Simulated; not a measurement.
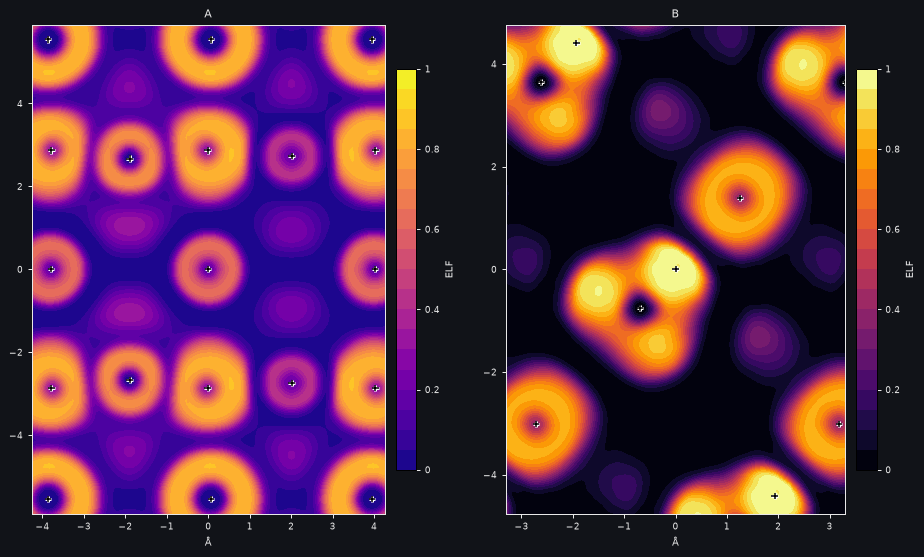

The electron localisation function of 2 systems, each on a plane through atoms (crosses mark nuclei in the plane).

These are results of DFT, PBE, plane-wave PAW, default files, scalar-relativistic, not measurements.

System 1: NaLaMgWO₆, the (101̄) plane of the conventional cell. Space group C2/m; not relaxed (largest force 1.2 eV/Å).

System 2: H₇NF₄, the (011̄) plane of the calculation cell. Space group R3c; a structure from a database of computed crystals, not necessarily the ambient phase; not relaxed (largest force 0.3 eV/Å); computed pressure about 3 GPa in this cell; the program warned that the cutoff is below the recommended one.

```cif
data_structure
_symmetry_space_group_name_H-M 'P 1'
_symmetry_Int_Tables_number 1
_cell_length_a 5.9117
_cell_length_b 5.9117
_cell_length_c 5.9117
_cell_angle_alpha 80.010
_cell_angle_beta 80.010
_cell_angle_gamma 80.010
_cell_volume 198.18
loop_
_atom_site_label
_atom_site_type_symbol
_atom_site_fract_x
_atom_site_fract_y
_atom_site_fract_z
_atom_site_occupancy
H1 H 0.58381 0.58381 0.58381 1
H2 H 0.08381 0.08381 0.08381 1
H3 H 0.48310 0.59137 0.33614 1
H4 H 0.33614 0.48310 0.59137 1
H5 H 0.59137 0.33614 0.48310 1
H6 H 0.98310 0.83614 0.09137 1
H7 H 0.09137 0.98310 0.83614 1
H8 H 0.83614 0.09137 0.98310 1
H9 H 0.75620 0.93526 0.56522 1
H10 H 0.56522 0.75620 0.93526 1
H11 H 0.06522 0.43526 0.25620 1
H12 H 0.43526 0.25620 0.06522 1
H13 H 0.25620 0.06522 0.43526 1
H14 H 0.93526 0.56522 0.75620 1
N1 N 0.49769 0.49769 0.49769 1
N2 N 0.99769 0.99769 0.99769 1
F1 F 0.76946 0.06919 0.44134 1
F2 F 0.44134 0.76946 0.06919 1
F3 F 0.06919 0.44134 0.76946 1
F4 F 0.26946 0.94134 0.56919 1
F5 F 0.56919 0.26946 0.94134 1
F6 F 0.94134 0.56919 0.26946 1
F7 F 0.74172 0.74172 0.74172 1
F8 F 0.24172 0.24172 0.24172 1
```

Question: Match each panel to its system.

Answer: Panel A is system 1, NaLaMgWO₆: the plane holds Na, La, Mg, W and O. Panel B is system 2, H₇NF₄: the plane holds H, N and F. N–H (1.02 Å): the ELF climbs to about 1 towards the hydrogen, as it does in any bond to H: an ordinary covalent bond to hydrogen.

Of two timed runs behind this (inputs of 20 to 24 atoms), the shorter took 5.9 s of wall time and the longer 14 s, on one thread of AMD EPYC 9R45 (Zen 5). Launch command of the longer: `dft run input.yaml --threads 1 --pin off --max-ram 3072MiB --backend cpu --events-out ev --progress --plain --runs-dir out`. The hosts were shared, so the times are rough. The program was a development build.
